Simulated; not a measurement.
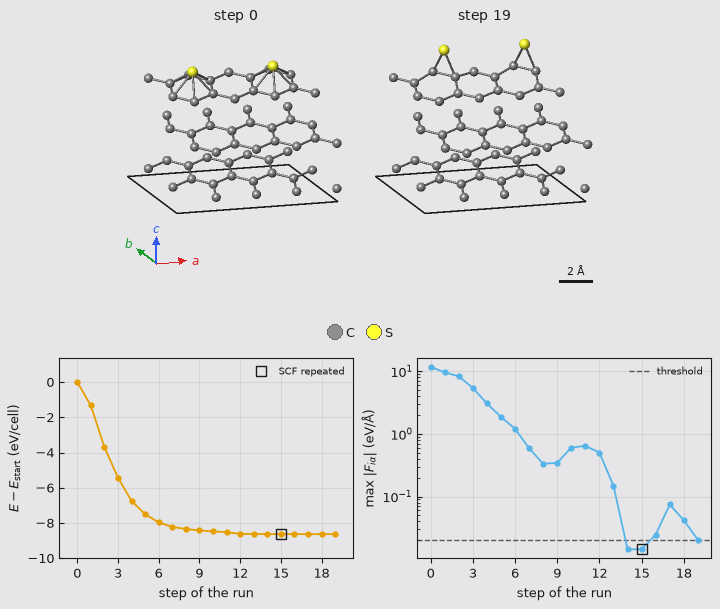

First and last geometry of a constrained relaxation of a slab of composition C24S (cut from the R-3m phase), with the history of the run. The picture is a ball-and-stick view of the 2 × 1 repeat of the cell, outlined in the plane, without the vacuum (origin shifted), seen from a free direction.

Case: S put near a hollow C-C site. The slab is the (0 0 1) face of C with S on it. 8 atoms are held fixed.

All numbers below come from DFT PBE+D3(BJ), scalar-relativistic, plane waves, PAW.

The input:
```yaml
crystal:
  lattice:
    - [4.9300990166, 0.0, 0.0]
    - [-2.4650495083, 4.2695909915, 0.0]
    - [0.0, 0.0, 25.6987123416]
  atoms:
    - { symbol: C, position: [0.8333333333, 0.6666666667, 0.3307558716] }
    - { symbol: C, position: [0.8333333333, 0.1666666667, 0.3307558716] }
    - { symbol: C, position: [0.3333333333, 0.6666666667, 0.3307558716] }
    - { symbol: C, position: [0.3333333333, 0.1666666667, 0.3307558716] }
    - { symbol: C, position: [0.6666666667, 0.3333333333, 0.3308185209] }
    - { symbol: C, position: [0.6666666667, 0.8333333333, 0.3308185209] }
    - { symbol: C, position: [0.1666666667, 0.3333333333, 0.3308185209] }
    - { symbol: C, position: [0.1666666667, 0.8333333333, 0.3308185209] }
    - { symbol: C, position: [0.1666666667, 0.8333333333, 0.4610562199] }
    - { symbol: C, position: [0.1666666667, 0.3333333333, 0.4610562199] }
    - { symbol: C, position: [0.6666666667, 0.8333333333, 0.4610562199] }
    - { symbol: C, position: [0.6666666667, 0.3333333333, 0.4610562199] }
    - { symbol: C, position: [0.0, 0.5, 0.4611188691] }
    - { symbol: C, position: [0.0, 0.0, 0.4611188691] }
    - { symbol: C, position: [0.5, 0.5, 0.4611188691] }
    - { symbol: C, position: [0.5, 0.0, 0.4611188691] }
    - { symbol: C, position: [0.5, 0.0, 0.5913565682] }
    - { symbol: C, position: [0.5, 0.5, 0.5913565682] }
    - { symbol: C, position: [0.0, 0.0, 0.5913565682] }
    - { symbol: C, position: [0.0, 0.5, 0.5913565682] }
    - { symbol: C, position: [0.3333333333, 0.6666666667, 0.5914192174] }
    - { symbol: C, position: [0.3333333333, 0.1666666667, 0.5914192174] }
    - { symbol: C, position: [0.8333333333, 0.6666666667, 0.5914192174] }
    - { symbol: C, position: [0.8333333333, 0.1666666667, 0.5914192174] }
    - { symbol: S, position: [0.1829355609, 0.3415308399, 0.638114164], spin: 2.0 }
basis:
  ecutwfc: 420
kpoints:
  mp_grid: { grid: [6, 6, 1] }
hamiltonian:
  xc: pbe
  dispersion: d3bj
scf:
  occupations: { method: gaussian, width: 0.05 }
output:
  forces: true
  eigenvalues: true
  populations: true
  write_density: true
  write_potential: true
  elf: true
  volumetric_format: npy
magnetization:
  spin_polarized: true
relax:
  adjacent_minimum: "off"
  f_tol: 0.02
  max_steps: 70
  constraints: [{ sites: [0, 1, 2, 3, 4, 5, 6, 7] }]
efield:
  axis: 3
  dipole_correction: true
  ramp_width: 0.04
```

Launched with:
```bash
dft run input.yaml --threads 4 --pin off --max-ram 10240MiB --backend cpu --events-out ev --progress --plain --runs-dir out
```

Question: Did the run converge, and what did it change?

Answer: The run was cut off at its time limit before the relaxation converged, so the last structure is only a point on the way. The energy falls by 8.632 eV per cell of the calculation in 18 accepted moves (19 points after the start). The largest force component goes from 12 to 0.02 eV/Å. 1 step only repeated the SCF at the same geometry. The forces were under the threshold at step 14 (counted from 0), but the run went on from there. The largest move is that of S25, 1.41 Å at 53° to the normal (+c side). By element the largest moves are S 1.41 Å, C 0.34 Å. The lattice vectors keep their values. Near-neighbour distances that change, for instance: C19–S25 1.890 → 3.268 Å, C24–S25 1.915 → 3.265 Å, C22–S25 1.836 → 2.777 Å, C20–S25 1.890 → 2.771 Å. Near contacts open, among them: C19–S25 (1.89 → 3.27 Å), C22–S25 (1.84 → 2.78 Å), C24–S25 (1.92 → 3.26 Å). Among the angles between lasting bonds that change: C22–C18–S25 68.0° → 109.4°, C20–C21–S25 69.6° → 109.2°, C17–C21–S25 139.2° → 109.1°. The program noted that the starting moments weren't kept.

| step | E − E(0), meV/atom | largest force component, eV/Å | note |
| --- | --- | --- | --- |
| 0 | 0.00 | 11.8071 |  |
| 1 | -52.85 | 9.6345 |  |
| 2 | -147.50 | 8.3524 |  |
| 3 | -216.97 | 5.4319 |  |
| 4 | -269.81 | 3.0705 |  |
| 5 | -299.86 | 1.8705 |  |
| 6 | -318.71 | 1.2088 |  |
| 7 | -328.80 | 0.5920 |  |
| 8 | -333.68 | 0.3341 |  |
| 9 | -336.76 | 0.3459 |  |
| 10 | -339.09 | 0.6073 |  |
| 11 | -340.98 | 0.6459 |  |
| 12 | -344.60 | 0.5040 |  |
| 13 | -344.96 | 0.1479 |  |
| 14 | -345.13 | 0.0143 |  |
| 15 | -345.13 | 0.0143 | same geometry, SCF repeated |
| 16 | -345.19 | 0.0246 |  |
| 17 | -345.26 | 0.0747 |  |
| 18 | -345.28 | 0.0418 |  |
| 19 | -345.29 | 0.0204 |  |

Limits of the set-up: the periodic images lie only 4.9 Å apart, so the values are limited by the cell's size.

Time and hardware: the PBE+D3(BJ) relaxation behind this (25 atoms in its input) was stopped at its time limit after 14 min of wall time on 4 threads of Intel Xeon 6975P-C (Granite Rapids), with a peak memory of 2.1 GiB. The host was shared, and the program was a development build.
